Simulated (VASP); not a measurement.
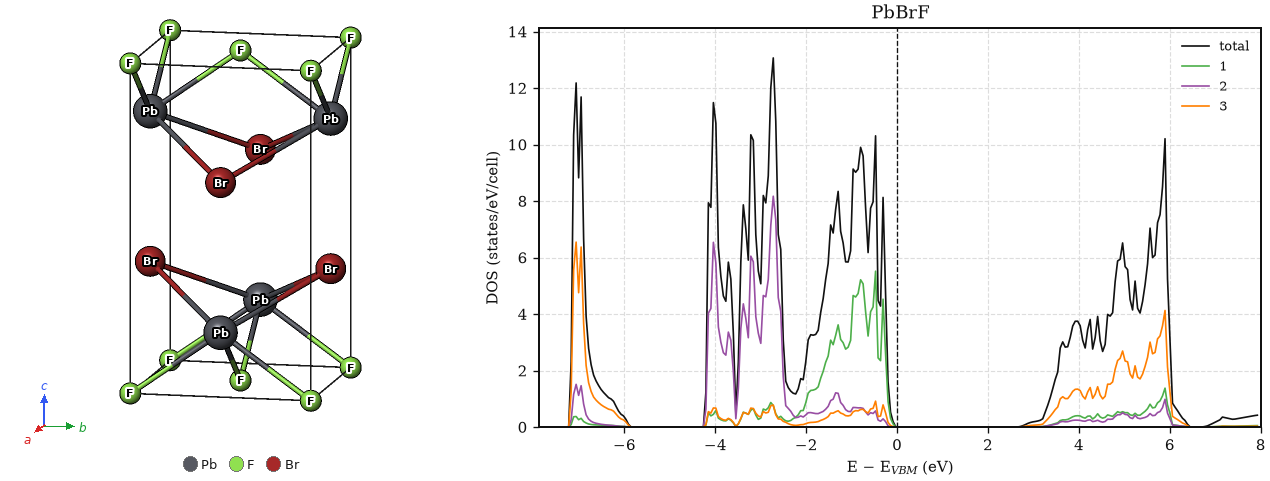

Density of states, beside the structure. Energies are counted from the top of the valence band. The partial curves are projected inside the PAW spheres; the rest of the total lies in parts that aren't drawn and between the spheres.

Structure: PbBrF, space group P4/nmm, 6 atoms in the cell; a = 4.218 Å, c = 7.660 Å (tetragonal axes).

VASP 6.6.1; PBE, VASP PAW PBE potentials, release 64 (Pb_d, F, Br), no spin polarisation, no spin-orbit coupling, 6×6×4 k mesh in the self-consistent step, 520 eV cutoff.

### The numbered curves are projections. Which is which? The candidates: Br, F, Pb.

1 is Br; 2 is F; 3 is Pb.

### Metal or insulator, going by the density of states?

There is a gap; over the k points computed it is 2.62 eV.

The density of states was taken on a 9×9×6 mesh with the tetrahedron method. Spin-orbit coupling is left out, which matters for Pb and Br. The cell was derived from a database entry in an earlier step, so it needn't be the measured one.

Time and hardware: the VASP run behind this (6 atoms in its input) took 3.9 min on one MPI rank of Intel Xeon Platinum 8559C (Emerald Rapids). Command: `mpirun -np 1 vasp_std > vasp.out`. The host was shared with other jobs.
